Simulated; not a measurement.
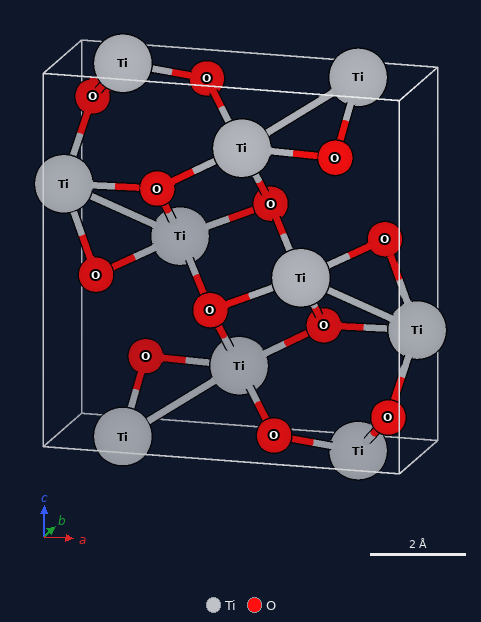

Figure 1. The input geometry (ball-and-stick view of the cell of the calculation, seen slightly off an axis).

# Field-gradient calculation, with input and output: Ti₂O₃ (part 1 of 2)

System: Ti₂O₃ (Pnma, 20 atoms in the cell).
Method: DFT, PBE, plane waves, PAW, spin-polarised.

The structure derives from a Materials Project entry.

## Input
```yaml
crystal:
  lattice:
    - [7.82893291, 0.0, 0.0]
    - [0.0, 2.83804573, 0.0]
    - [0.0, 0.0, 8.14506917]
  atoms:
    - { symbol: Ti, position: [0.0306915, 0.25, 0.68406652], spin: 1.0 }
    - { symbol: Ti, position: [0.5306915, 0.25, 0.81593348], spin: 1.0 }
    - { symbol: Ti, position: [0.9693085, 0.75, 0.31593348], spin: 1.0 }
    - { symbol: Ti, position: [0.4693085, 0.75, 0.18406652], spin: 1.0 }
    - { symbol: Ti, position: [0.19644656, 0.25, 0.01908387], spin: 1.0 }
    - { symbol: Ti, position: [0.69644656, 0.25, 0.48091613], spin: 1.0 }
    - { symbol: Ti, position: [0.80355344, 0.75, 0.98091613], spin: 1.0 }
    - { symbol: Ti, position: [0.30355344, 0.75, 0.51908387], spin: 1.0 }
    - { symbol: O, position: [0.94218755, 0.25, 0.12451593] }
    - { symbol: O, position: [0.44218755, 0.25, 0.37548407] }
    - { symbol: O, position: [0.05781245, 0.75, 0.87548407] }
    - { symbol: O, position: [0.55781245, 0.75, 0.62451593] }
    - { symbol: O, position: [0.12118169, 0.25, 0.44716632] }
    - { symbol: O, position: [0.62118169, 0.25, 0.05283368] }
    - { symbol: O, position: [0.87881831, 0.75, 0.55283368] }
    - { symbol: O, position: [0.37881831, 0.75, 0.94716632] }
    - { symbol: O, position: [0.7930509, 0.25, 0.80952809] }
    - { symbol: O, position: [0.2930509, 0.25, 0.69047191] }
    - { symbol: O, position: [0.2069491, 0.75, 0.19047191] }
    - { symbol: O, position: [0.7069491, 0.75, 0.30952809] }
  symmetry: { detect: false }
magnetization:
  spin_polarized: true
kpoints:
  mp_grid: { grid: [3, 7, 3] }
scf:
  occupations: { method: fermi_dirac, width: 0.02 }
hamiltonian:
  xc: pbe
  pseudopotentials: { kind: paw, frozen_core: stored }
output:
  forces: true
  stress: true
  populations: true
  efg: { quadrupole_moments_barn: { Ti: 0.247, O: -0.02558 } }
basis:
  ecutrho_ratio: 6
```

Run on 1 thread of Intel Xeon @ 2.50GHz (Skylake/Cascade Lake), 64 GiB of memory available, shared host.

Launch command:
```bash
dft run input.yaml --threads 1 --pin off --max-ram 3072MiB --backend cpu --events-out ev --progress --plain --runs-dir out
```

## The program's output
```
Engine: dft, x86_64-unknown-linux-gnu
Pseudopotentials: kind: paw
Pseudopotential: Ti, paw, valence charge 12, recommended cutoff 420 eV (normal), Ti.paw
Pseudopotential: O, paw, valence charge 6, recommended cutoff 420 eV (normal), O.paw
Functional definition: PBE
  parameter kappa = 0.804
  parameter beta = 0.06672455060314922
  exchange = pbe_x(kappa = kappa, mu = beta*pi^2/3)
  correlation = pbe_c(beta = beta)
Crystal: 20 atoms, lattice volume = 180.974 Å³
Basis set: ecut = 420 eV, 3549 PW (Γ), exchange–correlation on 144×48×144 points (8 copies of the dense FFT grid, shifted against one another)
Bands: 108, of which v1, the nominal top of the filled ones, is band 84 counted from 1 (83 counted from 0)
Symmetry: 1 space group operations
k-points: 32 of 63 (time reversal used)
Non-local potential: Ti, projectors of the file, l = 0: 3, l = 1: 2, l = 2: 3, l = 3: 1
Non-local potential: O, projectors of the file, l = 0: 2, l = 1: 2, l = 2: 1
PAW form: soft (Blöchl's): semilocal exchange-correlation on the pseudo side does not see the compensation charge
PAW one-centre angular grid: Ti, 590 points (default); XC on 64 Gauss nodes
PAW one-centre angular grid: O, 110 points (default); XC on 64 Gauss nodes
Initial density: superposition of atomic densities (chi_scale 0.1, normalization cell, long waves kept (reshape's long-wave potential 0.05 eV rms))
Starting moments: Σ|m| = 8 μB on 8 of 20 sites
Initial wavefunctions: pseudopotential atomic-orbital guess
Functional: x = pbe(κ = 0.804, μ = 0.2195149727645171), c = pbe(β = 0.06672455060314922)
SCF iter   1: F=—  HF=-26834.090934 eV  |F-HF|=—  |Δ(HF+E_count)|=         —  Δρ=6.16e-2 (↑4.44e-2 ↓6.16e-2)  dr2=6.14e0  dr2_m=3.43e0  M=0.000 μB ∫|m|=1.067 μB  β_m=0.30  ethr=3.10e-3  ⟨swp⟩=6.0  Hψ=25515  notcnv=0
Mixer restart at iter 1: flushing history
preconditioner: auto → Resta (q_TF=auto, 2.695 Å⁻¹)  ε∞=8.0  [insulator: Δε(μ)=0.347 eV  Ē_g=10.625 eV  σ=0.020 eV  W_gap=1.00  n_scr=54 (ndim 8)  ℏωp=28.1 eV  f_vac=0.000  D(μ)=0.00/eV (n_scr^D=0)  ε∞_Penn≈8.0]
spin=Collinear: Resta preconditioning applied to the charge; magnetization (m = ρ↑ − ρ↓) channel mixes plain (no charge-response kernel on spin).
SCF iter   2: F=—  HF=-26834.341069 eV  |F-HF|=—  |Δ(HF+E_count)|=   2.50e-1  Δρ=4.33e-2 (↑3.28e-2 ↓4.33e-2)  dr2=3.22e0  dr2_m=1.76e0  M=0.000 μB ∫|m|=0.832 μB  β_m=0.65  ethr=3.10e-3  ⟨swp⟩=2.0  Hψ=8396  notcnv=0  defer=1137
SCF iter   3: F=—  HF=-26834.157317 eV  |F-HF|=—  |Δ(HF+E_count)|=   1.84e-1  Δρ=7.90e-3 (↑6.28e-3 ↓7.90e-3)  dr2=3.83e-1  dr2_m=8.14e-3  M=0.000 μB ∫|m|=0.183 μB  β_m=0.63  ethr=1.92e-3  ⟨swp⟩=2.4  Hψ=9923  notcnv=0  defer=1137
SCF iter   4: F=—  HF=-26834.135203 eV  |F-HF|=—  |Δ(HF+E_count)|=   2.21e-2  Δρ=3.17e-3 (↑3.17e-3 ↓2.60e-3)  dr2=5.38e-2  dr2_m=3.09e-3  M=-0.000 μB ∫|m|=0.083 μB  β_m=0.78  ethr=2.28e-4  ⟨swp⟩=2.5  Hψ=10815  notcnv=0  defer=1098
SCF iter   5: F=—  HF=-26834.143595 eV  |F-HF|=—  |Δ(HF+E_count)|=   8.39e-3  Δρ=8.60e-4 (↑8.60e-4 ↓8.08e-4)  dr2=4.74e-3  dr2_m=1.50e-4  M=-0.000 μB ∫|m|=0.021 μB  β_m=0.83  ethr=3.20e-5  ⟨swp⟩=2.1  Hψ=10190  notcnv=0  defer=1098
SCF iter   6: F=—  HF=-26834.145874 eV  |F-HF|=—  |Δ(HF+E_count)|=   2.28e-3  Δρ=4.05e-4 (↑4.05e-4 ↓3.69e-4)  dr2=1.24e-3  dr2_m=4.64e-6  M=-0.000 μB ∫|m|=0.003 μB  β_m=0.85  ethr=2.82e-6  ⟨swp⟩=2.0  Hψ=10690  notcnv=0  defer=1098
SCF iter   7: F=—  HF=-26834.145927 eV  |F-HF|=—  |Δ(HF+E_count)|=   5.27e-5  Δρ=2.20e-4 (↑2.10e-4 ↓2.20e-4)  dr2=2.83e-4  dr2_m=9.32e-7  M=-0.000 μB ∫|m|=0.001 μB  β_m=0.82  ethr=7.35e-7  ⟨swp⟩=2.0  Hψ=10605  notcnv=0  defer=1098
SCF iter   8: F=—  HF=-26834.145956 eV  |F-HF|=—  |Δ(HF+E_count)|=   2.93e-5  Δρ=9.35e-5 (↑8.21e-5 ↓9.35e-5)  dr2=6.85e-5  dr2_m=1.04e-7  M=-0.000 μB ∫|m|=0.001 μB  β_m=0.82  ethr=1.68e-7  ⟨swp⟩=2.0  Hψ=10166  notcnv=0  defer=1098
SCF iter   9: F=—  HF=-26834.145855 eV  |F-HF|=—  |Δ(HF+E_count)|=   1.01e-4  Δρ=2.63e-5 (↑2.29e-5 ↓2.63e-5)  dr2=4.86e-6  dr2_m=6.57e-8  M=-0.000 μB ∫|m|=0.000 μB  β_m=0.91  ethr=4.08e-8  ⟨swp⟩=2.0  Hψ=9922  notcnv=0  defer=1098
SCF iter  10: F=—  HF=-26834.145857 eV  |F-HF|=—  |Δ(HF+E_count)|=   2.06e-6  Δρ=1.15e-5 (↑1.10e-5 ↓1.15e-5)  dr2=1.02e-6  dr2_m=6.66e-9  M=-0.000 μB ∫|m|=0.000 μB  β_m=0.86  ethr=2.89e-9  ⟨swp⟩=2.0  Hψ=9553  notcnv=0  defer=1098
SCF iter  11: F=—  HF=-26834.145857 eV  |F-HF|=—  |Δ(HF+E_count)|=   5.03e-8  Δρ=6.63e-6 (↑6.63e-6 ↓6.60e-6)  dr2=2.50e-7  dr2_m=5.56e-10  M=-0.000 μB ∫|m|=0.000 μB  β_m=0.73  ethr=6.05e-10  ⟨swp⟩=2.0  Hψ=10165  notcnv=0  defer=1098
SCF iter  12: F=—  HF=-26834.145857 eV  |F-HF|=—  |Δ(HF+E_count)|=   2.81e-8  Δρ=2.00e-6 (↑2.00e-6 ↓1.98e-6)  dr2=3.46e-8  dr2_m=5.85e-11  M=-0.000 μB ∫|m|=0.000 μB  β_m=0.75  ethr=1.49e-10  ⟨swp⟩=2.0  Hψ=9704  notcnv=0  defer=1098
SCF iter  13: F=-26834.145857 eV  HF=-26834.145857 eV  |F-HF|=6.39e-9  |Δ(HF+E_count)|=   6.12e-9  Δρ=1.03e-6 (↑9.85e-7 ↓1.03e-6)  dr2=8.49e-9  dr2_m=9.58e-12  M=0.000 μB ∫|m|=0.000 μB  ethr=2.06e-11  ⟨swp⟩=7.8  Hψ=26696  notcnv=0
SCF 1 converged in 13 iterations: F = -26834.145857 eV  dr2 = 8.49e-9
  greatest PAW one-centre occupation: 0.999 electrons in one spin orbital (limit 2), on the Ti atom at site 5 (counted from 0), in its partial waves of l = 0
```

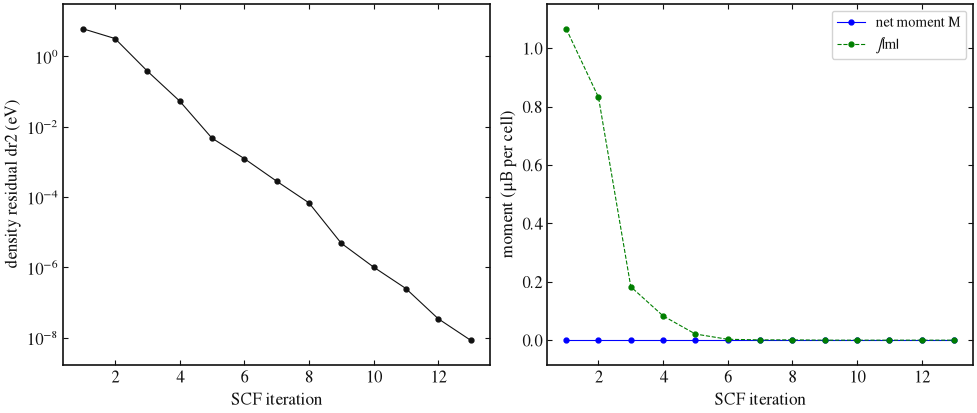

Figure 2. Convergence of the self-consistent field: density residual dr2 and magnetic moment against the SCF iteration. The residual falls at every step. The net moment stays at 0.0 μB per cell, and ∫|m| falls to zero.

```
WARN: the starting moments were not kept: the SCF closed with an absolute magnetisation of 6.4e-6 μB, where they sum to 8 μB in size (8 sites). That is at most 0.1 of that sum. Measured as dr2_m measures the in/out step, that magnetisation stands 2.0e-12 eV from none, at or under the dr2_threshold of 1.0e-7 eV: it is no larger than a step whose dr2_m would equal this threshold. The system may hold no moment; this SCF shows only that its start led to no more than that. To try another start: raise the starting moments (crystal.atoms[].spin, magnetization.per_species, magnetization.initial_magnetization, or on a non-collinear deck that types none of these the spinor_matrix: blocks that start its atoms; where the total moment is fixed, keep their sum and leave initial_magnetization as it is; typed ones take the place of any that the run laid by itself, positive ones on a crystal's lanthanoids without a Hubbard term where scf.initial_density.shell_occupations: [] is typed) or, if the notice of its spin-set hold's release reads "site moments contracting" or "site moments show no strong build", lengthen the hold (scf.mixing.spin_hold: { on: { confirm: 4 } }). Each may lead to a state that holds a moment. A second SCF, from the converged charge density, with the starting moments and any scf.initial_density.shell_occupations laid on it anew, would have followed, and was not run: the deck does not ask for one (magnetization.retry_lost_moments is false, the default). To let it run, set magnetization.retry_lost_moments: true and run the deck again, where that key's refused combinations let it; where memory then withholds it, that run's warning says so.
SCF converged after 13 iterations
Magnetization: 0.0000 μB (84.0000 up, 84.0000 down)
Absolute magnetization: 0.0000 μB (∫|ρ↑−ρ↓|, with the PAW one-centre terms)
Spin contamination: 0.0000 ħ² per cell (⟨S²⟩ above its minimum at these occupations)
Per-site moments (μB) at R_I (Å): [(2.5114267686626925e-7, 0.8475458616038777), (2.527708882155077e-7, 0.8475458616038772), (2.5665914929804623e-7, 0.8475458616038778), (2.543382060988035e-7, 0.8475458616038772), (-2.4137966885125755e-7, 0.8218084729518516), (-2.4467638055346757e-7, 0.8218084729518514), (-2.444976236681102e-7, 0.8218084729518514), (-2.407753936738298e-7, 0.8218084729518514), (7.609218302371097e-8, 0.8740261351776396), (7.334264550850159e-8, 0.8740261351776396), (7.64636886451076e-8, 0.8740261351776396), (7.590202665832497e-8, 0.8740261351776396), (3.159913322238129e-8, 0.8478981593298642), (3.065821023082293e-8, 0.8478981593298642), (3.2131765878548265e-8, 0.8478981593298645), (2.9716287376461568e-8, 0.8478981593298642), (5.465125983887202e-8, 0.8218084729518514), (5.5167863716070994e-8, 0.8218084729518514), (5.218164281331697e-8, 0.8218084729518516), (5.228544182940369e-8, 0.8218084729518514)]
Free energy (F): -26834.145857 eV
Harris-Foulkes:  -26834.145857 eV  (|F-HF|=6.39e-9)
Internal energy: -26834.145849 eV  (E = F + TS)
E sigma→0 (E₀):  -26834.145853 eV
Entropy (-TS):   -0.000009 eV (-0.000 meV/atom)
Fermi energy:    15.658916 eV
--- Per-component energies (eV) ---
  E_band       = -857.686406
  E_kinetic    = 4310.486796
  E_local      = -8412.341230  (includes V_loc(G=0)·N_el)
  E_nonlocal   = 622.730467
  E_hartree    = 3265.966637
  E_xc         = -1681.176350
  E_vxc        = -2128.066457  (∫ρ·V_xc dr)
  E_paw        = -10270.477516  (= ΣΔE_a)
  E_vpaw       = -1782.436049  (= ΣTr[D̂ρ^β])
  E_aug_tail   = 0.006522  (compensation charges beyond the density's cutoff)
  E_ewald      = -14669.341174
  E_smearing   = -0.000009  (= −TS)
  E_closure    = -0.000000  (closes the sum)
  Σ components = -26834.145857   (vs F -26834.145857, Δ=0.00e0)
--- Forces (eV/Å), atoms counted from 1 ---
  atom   1  Ti    -0.03708863     0.00000000     0.05356630
  atom   2  Ti    -0.03708775     0.00000001    -0.05356661
  atom   3  Ti     0.03708778     0.00000000    -0.05356626
  atom   4  Ti     0.03708907    -0.00000000     0.05356724
  atom   5  Ti    -0.04290969     0.00000001    -0.04757768
  atom   6  Ti    -0.04290959    -0.00000001     0.04757765
  atom   7  Ti     0.04290971    -0.00000002     0.04757794
  atom   8  Ti     0.04290935     0.00000000    -0.04757815
  atom   9  O     -0.00739833     0.00000000     0.04568529
  atom  10  O     -0.00739869    -0.00000001    -0.04568517
  atom  11  O      0.00739883    -0.00000000    -0.04568506
  atom  12  O      0.00739837     0.00000001     0.04568549
  atom  13  O     -0.03085071    -0.00000000     0.02404466
  atom  14  O     -0.03085095    -0.00000001    -0.02404513
  atom  15  O      0.03085087     0.00000000    -0.02404490
  atom  16  O      0.03085068     0.00000000     0.02404474
  atom  17  O     -0.03625858    -0.00000000    -0.01297711
  atom  18  O     -0.03625836     0.00000001     0.01297753
  atom  19  O      0.03625824     0.00000001     0.01297701
  atom  20  O      0.03625859    -0.00000001    -0.01297727
  max |Σ_I F_I| component: 5.28e-7 eV/Å
--- Stress (GPa, compression-positive) ---
        3.876568       0.000000       0.000001
        0.000000       3.329493      -0.000000
        0.000001      -0.000000       3.580068
  P = ⅓ Tr σ = 3.5954 GPa (35.954 kbar)
```

Timing: the run behind this (20 atoms in its input) took 4.4 min (wall time) on one thread of Intel Xeon Platinum 8259CL (Skylake/Cascade Lake). The machine was shared, and the program was a development build.
